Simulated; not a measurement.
**Ta₁₉N₁₈: geometry relaxation (part 4 of 4)**

The same run, continued: Ta₁₉N₁₈ (slab, 37 atoms in the cell); DFT PBEsol, scalar-relativistic, plane waves, PAW, no spin polarisation; cutoff 420 eV, 12×3×1 k-mesh, Gaussian smearing of 0.1 eV. The structure derives from an entry of the Crystallography Open Database. It belongs to a series of runs on one base structure; here: (2 0 1) slab, atoms relaxed.

## Trajectory as extended XYZ, continued
```
37
Lattice="2.8895 0.0000 0.0000 -1.4447 11.9857 0.0000 0.0000 0.0000 26.0124" Properties=species:S:1:pos:R:3:forces:R:3 step=4 energy=-193163.17614 accepted=F
Ta    1.4436    9.2777    7.6828    0.0040  -0.4184  -0.1400
N    -0.0011   10.7389    8.0205   -0.0070  -0.0423   0.2471
Ta    1.4468    6.2729    8.2405   -0.0181   0.6892  -0.5699
N    -0.0004    1.7556    8.4263    0.0050  -0.0012  -0.0291
Ta    1.4441    3.2356    8.7845   -0.0056  -0.1824   0.0746
N     0.0003    4.9216    9.0553    0.0137  -0.4404   0.3212
Ta    1.4447    0.4404    9.2014    0.0015   0.0114  -0.0951
N     1.4443    8.0049    9.3612    0.0085   0.2794   0.3387
Ta   -0.0008    9.6130    9.9696   -0.0001   0.2689  -0.4182
N     1.4437   11.2471   10.4743    0.0072   0.0417   0.0966
Ta    0.0007    6.7252   10.5351   -0.0051   0.3263  -0.1497
N     1.4447    2.3210   10.6805    0.0001  -0.4354   0.0851
Ta    0.0003    3.8892   11.1331   -0.0014   0.1871   0.0955
N     1.4454    5.5084   11.6800   -0.0065  -0.0708   0.2477
Ta    0.0004    1.0261   11.7825   -0.0041   0.1628   0.1336
N    -0.0007    8.5365   11.8880    0.0046  -0.0829   0.0451
Ta    1.4448   10.1603   12.3768   -0.0086  -0.1164   0.1646
N    -0.0009   11.7638   12.9102    0.0065  -0.0550   0.1457
Ta    1.4447    7.2989   13.0062    0.0000   0.0000   0.0000
N     0.0009    2.8341   13.1022   -0.0065   0.0550  -0.1457
Ta    1.4446    4.4376   13.6356    0.0086   0.1164  -0.1646
N     0.0007    6.0614   14.1244   -0.0046   0.0830  -0.0452
Ta    1.4444    1.5860   14.2299    0.0041  -0.1629  -0.1336
N     1.4440    9.0895   14.3325    0.0065   0.0708  -0.2477
Ta   -0.0003   10.7087   14.8794    0.0014  -0.1871  -0.0955
N     0.0000    0.2912   15.3319    0.0000   0.4353  -0.0851
Ta   -0.0007    7.8727   15.4773    0.0051  -0.3263   0.1496
N     1.4457    3.3508   15.5381   -0.0072  -0.0417  -0.0966
Ta    0.0008    4.9849   16.0428    0.0001  -0.2689   0.4182
N     1.4451    6.5930   16.6513   -0.0085  -0.2794  -0.3387
Ta    0.0001    2.1718   16.8110   -0.0015  -0.0113   0.0952
N    -0.0003    9.6763   16.9571   -0.0137   0.4404  -0.3212
Ta    1.4453   11.3623   17.2280    0.0056   0.1823  -0.0746
N     1.4451    0.8566   17.5862   -0.0050   0.0012   0.0292
Ta    1.4426    8.3250   17.7719    0.0181  -0.6892   0.5699
N     0.0011    3.8590   17.9920    0.0070   0.0423  -0.2472
Ta    1.4459    5.3202   18.3297   -0.0040   0.4184   0.1400
37
Lattice="2.8895 0.0000 0.0000 -1.4447 11.9857 0.0000 0.0000 0.0000 26.0124" Properties=species:S:1:pos:R:3:forces:R:3 step=5 energy=-193163.33240
Ta    1.4439    9.2500    7.6754    0.0020  -0.0237  -0.0369
N    -0.0008   10.7134    8.0403   -0.0044   0.0460   0.0354
Ta    1.4459    6.3387    8.1953    0.0012  -0.0320  -0.0026
N     0.0001    1.7747    8.4203    0.0046  -0.0526   0.0086
Ta    1.4445    3.2469    8.7852   -0.0082   0.1098   0.0949
N     0.0004    4.9468    9.1312    0.0041  -0.0687  -0.0947
Ta    1.4452    0.4565    9.2032   -0.0012  -0.0123  -0.0728
N     1.4448    8.0388    9.4025    0.0007   0.0253   0.0927
Ta   -0.0003    9.6364    9.9617   -0.0008   0.0006  -0.0369
N     1.4445   11.2592   10.4765    0.0007   0.0083   0.0130
Ta    0.0002    6.7437   10.5260   -0.0021   0.0238  -0.0112
N     1.4446    2.2985   10.6803   -0.0008  -0.0347  -0.0257
Ta    0.0001    3.9034   11.1376    0.0024  -0.0196   0.0196
N     1.4449    5.5169   11.6896    0.0003   0.0003  -0.0110
Ta    0.0002    1.0316   11.7859    0.0018   0.0674   0.0241
N    -0.0003    8.5441   11.8973    0.0009  -0.0169  -0.0124
Ta    1.4448   10.1617   12.3891    0.0010  -0.0281   0.0260
N    -0.0003   11.7631   12.9167   -0.0004  -0.0178   0.0268
Ta    1.4447    7.2989   13.0062    0.0000   0.0000   0.0000
N     0.0003    2.8348   13.0957    0.0004   0.0178  -0.0268
Ta    1.4447    4.4362   13.6234   -0.0010   0.0281  -0.0260
N     0.0003    6.0538   14.1151   -0.0009   0.0169   0.0124
Ta    1.4446    1.5806   14.2265   -0.0018  -0.0674  -0.0241
N     1.4446    9.0810   14.3228   -0.0003  -0.0004   0.0110
Ta   -0.0001   10.6945   14.8748   -0.0024   0.0196  -0.0196
N     0.0001    0.3136   15.3322    0.0008   0.0347   0.0257
Ta   -0.0002    7.8542   15.4864    0.0021  -0.0238   0.0111
N     1.4450    3.3387   15.5359   -0.0007  -0.0083  -0.0130
Ta    0.0003    4.9615   16.0507    0.0008  -0.0006   0.0369
N     1.4446    6.5591   16.6099   -0.0007  -0.0253  -0.0928
Ta   -0.0005    2.1557   16.8092    0.0012   0.0123   0.0728
N    -0.0004    9.6511   16.8812   -0.0041   0.0687   0.0947
Ta    1.4450   11.3510   17.2272    0.0082  -0.1099  -0.0949
N     1.4447    0.8375   17.5921   -0.0046   0.0526  -0.0086
Ta    1.4436    8.2592   17.8171   -0.0012   0.0320   0.0026
N     0.0008    3.8845   17.9721    0.0044  -0.0460  -0.0354
Ta    1.4456    5.3479   18.3370   -0.0020   0.0237   0.0370
37
Lattice="2.8895 0.0000 0.0000 -1.4447 11.9857 0.0000 0.0000 0.0000 26.0124" Properties=species:S:1:pos:R:3:forces:R:3 step=6 energy=-193163.33906
Ta    1.4435    9.2504    7.6750    0.0021  -0.0456  -0.0056
N    -0.0016   10.7178    8.0386   -0.0022   0.0120   0.0256
Ta    1.4463    6.3365    8.2005   -0.0017   0.0363  -0.0313
N     0.0000    1.7716    8.4230    0.0024  -0.0403  -0.0029
Ta    1.4440    3.2487    8.7937   -0.0039   0.0285   0.0337
N     0.0008    4.9403    9.1118    0.0021  -0.0495  -0.0555
Ta    1.4450    0.4532    9.1979   -0.0001   0.0151  -0.0329
N     1.4447    8.0392    9.4046    0.0016   0.0428   0.0515
Ta   -0.0005    9.6373    9.9618   -0.0007  -0.0022  -0.0465
N     1.4444   11.2608   10.4794    0.0014   0.0059  -0.0130
Ta    0.0001    6.7428   10.5245   -0.0002   0.0636  -0.0147
N     1.4446    2.2969   10.6810   -0.0001  -0.0597   0.0174
Ta    0.0003    3.9011   11.1367    0.0000   0.0157   0.0392
N     1.4450    5.5170   11.6864   -0.0008  -0.0071   0.0241
Ta    0.0003    1.0337   11.7894   -0.0009  -0.0081   0.0193
N    -0.0003    8.5411   11.8942    0.0003  -0.0093   0.0180
Ta    1.4449   10.1583   12.3899   -0.0013   0.0302   0.0041
N    -0.0003   11.7600   12.9185   -0.0001  -0.0056   0.0178
Ta    1.4447    7.2989   13.0062    0.0000   0.0000   0.0000
N     0.0003    2.8379   13.0939    0.0001   0.0056  -0.0179
Ta    1.4446    4.4396   13.6226    0.0013  -0.0303  -0.0041
N     0.0003    6.0567   14.1182   -0.0003   0.0093  -0.0180
Ta    1.4444    1.5785   14.2230    0.0009   0.0081  -0.0193
N     1.4445    9.0809   14.3261    0.0008   0.0070  -0.0241
Ta   -0.0003   10.6968   14.8757    0.0000  -0.0157  -0.0392
N     0.0001    0.3153   15.3315    0.0001   0.0597  -0.0174
Ta   -0.0001    7.8551   15.4879    0.0002  -0.0636   0.0147
N     1.4451    3.3371   15.5330   -0.0014  -0.0059   0.0130
Ta    0.0005    4.9606   16.0506    0.0007   0.0022   0.0465
N     1.4447    6.5587   16.6079   -0.0016  -0.0428  -0.0515
Ta   -0.0003    2.1590   16.8145    0.0001  -0.0151   0.0329
N    -0.0008    9.6576   16.9006   -0.0021   0.0495   0.0555
Ta    1.4455   11.3492   17.2188    0.0039  -0.0285  -0.0337
N     1.4447    0.8406   17.5895   -0.0024   0.0403   0.0029
Ta    1.4432    8.2614   17.8119    0.0017  -0.0363   0.0314
N     0.0016    3.8801   17.9738    0.0022  -0.0120  -0.0256
Ta    1.4460    5.3475   18.3374   -0.0021   0.0456   0.0056
37
Lattice="2.8895 0.0000 0.0000 -1.4447 11.9857 0.0000 0.0000 0.0000 26.0124" Properties=species:S:1:pos:R:3:forces:R:3 step=7 energy=-193163.34549
Ta    1.4434    9.2506    7.6725    0.0028  -0.0530  -0.0020
N    -0.0018   10.7218    8.0357   -0.0005   0.0001   0.0095
Ta    1.4459    6.3489    8.2042   -0.0046   0.0313   0.0054
N     0.0003    1.7630    8.4272   -0.0025  -0.0130  -0.0358
Ta    1.4439    3.2458    8.8062    0.0015   0.0525   0.0371
N     0.0011    4.9273    9.0471   -0.0017  -0.0161   0.0225
Ta    1.4449    0.4490    9.1923    0.0011  -0.0030   0.0103
N     1.4447    8.0486    9.4110    0.0022   0.0301  -0.0113
Ta   -0.0005    9.6405    9.9595   -0.0022  -0.0044  -0.0053
N     1.4446   11.2633   10.4811    0.0017   0.0133  -0.0088
Ta    0.0001    6.7496   10.5235    0.0030   0.0258  -0.0205
N     1.4447    2.2865   10.6857   -0.0016  -0.0226   0.0206
Ta    0.0002    3.8992   11.1384    0.0018   0.0069  -0.0175
N     1.4449    5.5172   11.6822   -0.0024  -0.0171   0.0321
Ta    0.0003    1.0315   11.7957    0.0015   0.0072   0.0119
N    -0.0003    8.5390   11.8935   -0.0008  -0.0106   0.0018
Ta    1.4448   10.1559   12.3896   -0.0003   0.0171   0.0307
N    -0.0002   11.7543   12.9219   -0.0006   0.0197   0.0173
Ta    1.4447    7.2989   13.0062    0.0000   0.0000   0.0000
N     0.0002    2.8436   13.0905    0.0006  -0.0197  -0.0173
Ta    1.4446    4.4420   13.6229    0.0003  -0.0171  -0.0307
N     0.0003    6.0589   14.1190    0.0007   0.0106  -0.0018
Ta    1.4444    1.5807   14.2168   -0.0015  -0.0072  -0.0119
N     1.4446    9.0807   14.3302    0.0024   0.0171  -0.0321
Ta   -0.0002   10.6987   14.8740   -0.0018  -0.0069   0.0175
N     0.0000    0.3257   15.3267    0.0016   0.0226  -0.0206
Ta   -0.0001    7.8483   15.4889   -0.0030  -0.0258   0.0206
N     1.4449    3.3346   15.5313   -0.0017  -0.0133   0.0088
Ta    0.0005    4.9574   16.0530    0.0022   0.0044   0.0053
N     1.4447    6.5493   16.6014   -0.0022  -0.0301   0.0113
Ta   -0.0002    2.1632   16.8201   -0.0012   0.0030  -0.0103
N    -0.0011    9.6706   16.9654    0.0017   0.0161  -0.0225
Ta    1.4456   11.3521   17.2062   -0.0015  -0.0525  -0.0370
N     1.4444    0.8492   17.5853    0.0025   0.0130   0.0358
Ta    1.4436    8.2490   17.8082    0.0046  -0.0313  -0.0054
N     0.0018    3.8761   17.9767    0.0005  -0.0001  -0.0095
Ta    1.4461    5.3473   18.3399   -0.0028   0.0530   0.0020
37
Lattice="2.8895 0.0000 0.0000 -1.4447 11.9857 0.0000 0.0000 0.0000 26.0124" Properties=species:S:1:pos:R:3:forces:R:3 step=8 energy=-193163.34669
Ta    1.4437    9.2460    7.6727    0.0010   0.0096  -0.0025
N    -0.0016   10.7197    8.0353   -0.0001  -0.0048   0.0061
Ta    1.4452    6.3531    8.2091   -0.0027  -0.0006  -0.0121
N     0.0000    1.7654    8.4225    0.0026   0.0068   0.0057
Ta    1.4438    3.2509    8.8099   -0.0008  -0.0120  -0.0024
N     0.0006    4.9289    9.0542    0.0003   0.0144  -0.0070
Ta    1.4449    0.4510    9.1881   -0.0014  -0.0048   0.0004
N     1.4448    8.0541    9.4151    0.0009  -0.0116  -0.0065
Ta   -0.0005    9.6434    9.9604   -0.0009   0.0131   0.0006
N     1.4447   11.2681   10.4784    0.0003  -0.0089   0.0062
Ta    0.0000    6.7526   10.5261    0.0011   0.0070  -0.0008
N     1.4445    2.2843   10.6859    0.0009   0.0037   0.0048
Ta    0.0002    3.9004   11.1384   -0.0009  -0.0164   0.0090
N     1.4446    5.5166   11.6854    0.0002  -0.0041  -0.0065
Ta    0.0004    1.0325   11.7959   -0.0003   0.0010   0.0030
N    -0.0003    8.5405   11.8940    0.0002  -0.0029   0.0080
Ta    1.4449   10.1577   12.3911   -0.0006   0.0077  -0.0069
N    -0.0003   11.7567   12.9229    0.0003  -0.0008  -0.0022
Ta    1.4447    7.2989   13.0062    0.0000   0.0000   0.0000
N     0.0003    2.8412   13.0895   -0.0003   0.0008   0.0022
Ta    1.4446    4.4402   13.6213    0.0006  -0.0077   0.0069
N     0.0003    6.0574   14.1185   -0.0002   0.0029  -0.0080
Ta    1.4444    1.5797   14.2166    0.0003  -0.0010  -0.0030
N     1.4449    9.0813   14.3270   -0.0002   0.0041   0.0065
Ta   -0.0002   10.6975   14.8740    0.0009   0.0164  -0.0089
N     0.0002    0.3279   15.3265   -0.0009  -0.0037  -0.0048
Ta    0.0000    7.8453   15.4863   -0.0011  -0.0070   0.0008
N     1.4447    3.3298   15.5340   -0.0003   0.0089  -0.0062
Ta    0.0005    4.9545   16.0520    0.0009  -0.0131  -0.0006
N     1.4446    6.5438   16.5973   -0.0009   0.0116   0.0065
Ta   -0.0002    2.1612   16.8243    0.0014   0.0048  -0.0004
N    -0.0006    9.6690   16.9583   -0.0003  -0.0143   0.0070
Ta    1.4456   11.3470   17.2025    0.0008   0.0120   0.0025
N     1.4448    0.8467   17.5900   -0.0026  -0.0068  -0.0057
Ta    1.4443    8.2447   17.8034    0.0027   0.0006   0.0121
N     0.0016    3.8782   17.9771    0.0001   0.0048  -0.0061
Ta    1.4457    5.3519   18.3398   -0.0010  -0.0096   0.0025
37
Lattice="2.8895 0.0000 0.0000 -1.4447 11.9857 0.0000 0.0000 0.0000 26.0124" Properties=species:S:1:pos:R:3:forces:R:3 step=9 energy=-193163.34669
Ta    1.4437    9.2460    7.6727    0.0010   0.0096  -0.0025
N    -0.0016   10.7197    8.0353   -0.0001  -0.0048   0.0061
Ta    1.4452    6.3531    8.2091   -0.0027  -0.0005  -0.0121
N     0.0000    1.7654    8.4225    0.0026   0.0068   0.0058
Ta    1.4438    3.2509    8.8099   -0.0008  -0.0121  -0.0024
N     0.0006    4.9289    9.0542    0.0003   0.0144  -0.0071
Ta    1.4449    0.4510    9.1881   -0.0014  -0.0047   0.0005
N     1.4448    8.0541    9.4151    0.0009  -0.0117  -0.0065
Ta   -0.0005    9.6434    9.9604   -0.0009   0.0131   0.0006
N     1.4447   11.2681   10.4784    0.0003  -0.0089   0.0063
Ta    0.0000    6.7526   10.5261    0.0011   0.0070  -0.0008
N     1.4445    2.2843   10.6859    0.0009   0.0037   0.0048
Ta    0.0002    3.9004   11.1384   -0.0009  -0.0163   0.0089
N     1.4446    5.5166   11.6854    0.0002  -0.0041  -0.0065
Ta    0.0004    1.0325   11.7959   -0.0003   0.0010   0.0028
N    -0.0003    8.5405   11.8940    0.0002  -0.0028   0.0080
Ta    1.4449   10.1577   12.3911   -0.0006   0.0077  -0.0070
N    -0.0003   11.7567   12.9229    0.0003  -0.0008  -0.0023
Ta    1.4447    7.2989   13.0062    0.0000   0.0000   0.0000
N     0.0003    2.8412   13.0895   -0.0003   0.0008   0.0023
Ta    1.4446    4.4402   13.6213    0.0006  -0.0077   0.0070
N     0.0003    6.0574   14.1185   -0.0002   0.0028  -0.0080
Ta    1.4444    1.5797   14.2166    0.0003  -0.0010  -0.0028
N     1.4449    9.0813   14.3270   -0.0002   0.0041   0.0065
Ta   -0.0002   10.6975   14.8740    0.0009   0.0163  -0.0089
N     0.0002    0.3279   15.3265   -0.0009  -0.0037  -0.0048
Ta    0.0000    7.8453   15.4863   -0.0011  -0.0070   0.0008
N     1.4447    3.3298   15.5340   -0.0003   0.0089  -0.0063
Ta    0.0005    4.9545   16.0520    0.0009  -0.0131  -0.0006
N     1.4446    6.5438   16.5973   -0.0009   0.0117   0.0065
Ta   -0.0002    2.1612   16.8243    0.0014   0.0047  -0.0005
N    -0.0006    9.6690   16.9583   -0.0003  -0.0143   0.0071
Ta    1.4456   11.3470   17.2025    0.0008   0.0121   0.0024
N     1.4448    0.8467   17.5900   -0.0026  -0.0068  -0.0058
Ta    1.4443    8.2447   17.8034    0.0027   0.0005   0.0121
N     0.0016    3.8782   17.9771    0.0001   0.0047  -0.0061
Ta    1.4457    5.3519   18.3398   -0.0010  -0.0096   0.0025
```

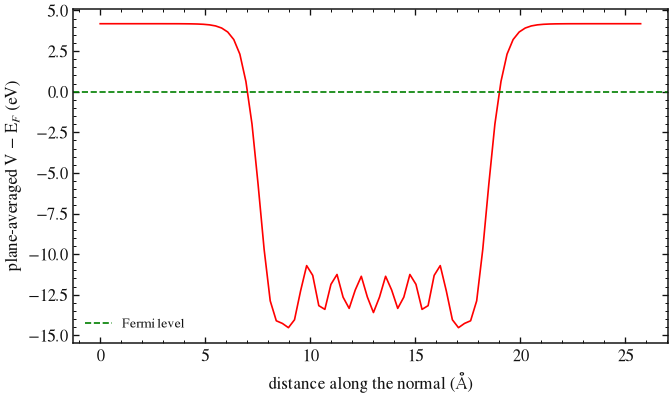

**Figure 1.** Plane average of the electrostatic potential energy of an electron across the cell, from the Fermi level. The vacuum level lies 4.18 eV above the Fermi level.

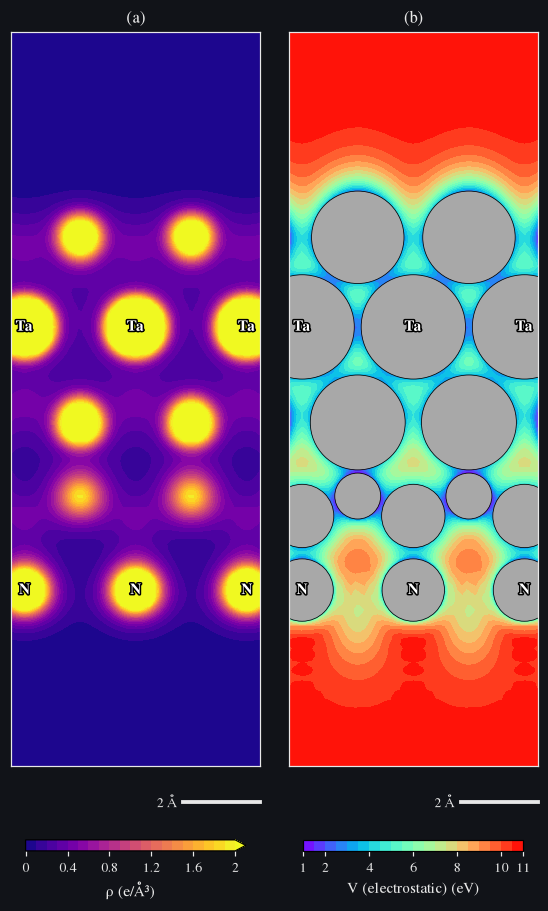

**Figure 2.** (a) valence pseudo-density; (b) electrostatic potential energy of an electron on the (010) plane of the calculation cell, a cut from vacuum to vacuum. Grey discs, where drawn, cover atomic cores. Atoms in the plane: N and Ta. The density dies away to nearly zero in the vacuum. The plotted fields are those of the smooth pseudo-waves, so they aren't physical inside the PAW spheres.

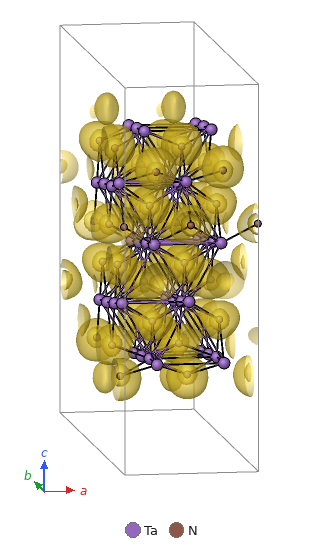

**Figure 3.** Isosurface of the electron localisation function at 0.7 (yellow), seen slightly off an axis. Only the valence region is drawn (cores and ρ < 0.01 e/Å³ removed). Sticks mark near contacts. Along the contacts the grid gives the following. Ta–N (2.07 Å): the ELF is about 0.25 at the midpoint (a polar contact without a shared pair, in a metal). Ta–Ta (2.73 Å): the ELF is about 0.30 at the midpoint; no localised pair between them.

## Key numbers

| quantity | value |
| --- | --- |
| outcome | converged |
| electrons treated | 337 |
| free energy | −193163.3467 eV |
| work function, top face | 4.18 eV |
| work function, bottom face | 4.18 eV |
| Fermi energy | 6.779 eV |
| gap on the k-point mesh | none (metallic) |
| final volume | 900.87 Å³ |
| work function (upper face) | 4.18 eV |
| largest force (length of the vector) at the end | 0.019 eV/Å |
| wall time | 32 min (CPU time 2.1 h) |
| peak memory | 4.8 GiB |

## Notes

The program warns: the k-point mesh lowers the symmetry that the run can use; the exchange-correlation potential is rough where the density is thin. Spin–orbit coupling is left out, which matters for Ta. The cell holds an odd number of electrons but the run has no spin polarisation.

Hardware: 4 threads of Intel Xeon Platinum 8259CL (Skylake/Cascade Lake). The host was shared, and the program was a development build.
